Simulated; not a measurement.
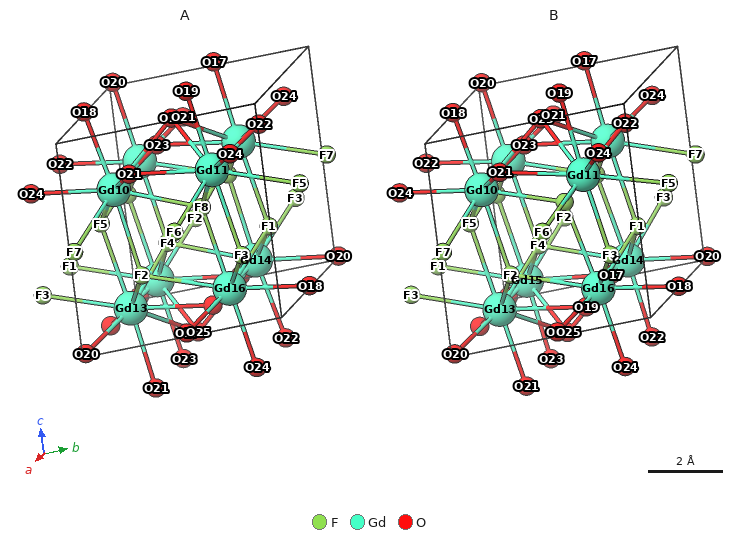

Two geometries of a defect cell of composition Gd8O9F8, drawn at one scale. One is the start of a relaxation, the other its converged end. Style: ball-and-stick. Shown: the cell of the calculation, reduced to other axes (origin shifted), slightly off an axis. Lengths and directions refer to the drawn axes.

Theory: DFT PBEsol, scalar-relativistic, plane waves, PAW. Set-up: plane-wave cutoff 420 eV; k-point mesh 2 × 2 × 2; occupations gaussian; smearing width 0.02 eV; collinear spin; atoms relaxed in a fixed cell; force threshold 0.03 eV/Å; at most 40 steps.

Which geometry has the lower energy?

Answer. Structure A is the relaxed one. Atoms near the defect were shaken at random by about 0.05 Å in each direction, so part of the fall in energy undoes that. An F atom moves most: 0.22 Å along [0 1 −1]. Largest moves by element: F 0.22 Å, Gd 0.15 Å, O 0.13 Å. The cell stays as it was. Some distances before and after: F–Gd 2.547 → 2.368 Å, Gd–Gd 3.767 → 3.597 Å, Gd–O 2.135 → 2.303 Å, F–Gd 2.323 → 2.478 Å. Among the angles between lasting bonds that change: Gd–F–Gd 108.7° → 118.1°, Gd–F–Gd 108.1° → 99.7°, Gd–O–Gd 109.8° → 103.0°. Over 3 geometry steps the energy falls by 0.769 eV per cell of the calculation. Largest force component: 2.1 eV/Å at the start, 0.0095 eV/Å at the end. Cost: 53 s on 8 threads of Arm Neoverse V2, on a shared host, peak memory 2.4 GiB.

Limits of the set-up: the periodic images lie only 7.7 Å apart, so the values are limited by the cell's size.
